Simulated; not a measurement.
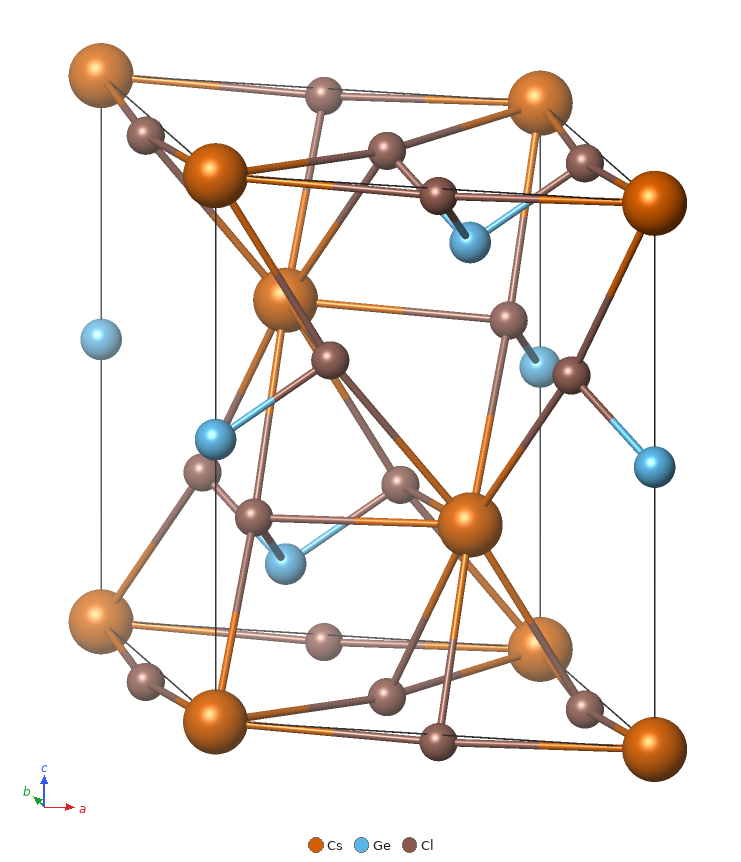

Ball-and-stick model, viewed slightly off an axis. One conventional unit cell is framed, with atoms on its boundary repeated.

CsGeCl$_{3}$, space group R3m (No. 160), a = 7.715 Å, b = 7.715 Å, c = 9.498 Å, α = 90.00°, β = 90.00°, γ = 120.00°. The starting point was a structure listed in the Materials Project. Earlier steps of the study, as a rule a relaxation of our own, may have changed the cell and positions, so they can lie some per cent off the listed ones. The program was used for an electronic-structure calculation on it.

This one geometry was computed with an electronic-structure code (DFT, plane waves, PAW) at three levels of theory: HSE06, PBE and r2SCAN. It was relaxed beforehand with r2SCAN.

How does the band gap change with the level of theory?

PBE: a gap of 2.13 eV, direct; r2SCAN: a gap of 2.43 eV, direct; HSE06: a gap of 2.88 eV, direct.

Collect the results in a table.

| level | cutoff (eV) | k-mesh of the run's cell | gap (eV) | pressure (GPa) |
| --- | --- | --- | --- | --- |
| HSE06 | 420 | 4×4×4 | 2.88 | 0.4 |
| PBE | 420 | 6×6×6 | 2.13 | 1.0 |
| r2SCAN | 500 | 6×6×6 | 2.43 | 0.0 |

Gaps are taken on the k-mesh or band path of each run.

Wall times with 5 atoms in the input: PBE single point, 8.1 s; r2SCAN single point, 16 s; HSE06 single point, 3.9 min. They ran on 4 threads of AMD EPYC (Zen 3). Launch command: `dft run input.yaml --threads 4 --pin off --max-ram 4608MiB --backend cpu --events-out ev --progress --plain --runs-dir out`. This isn't a like-for-like benchmark. The hosts were shared, and the program was a development build.
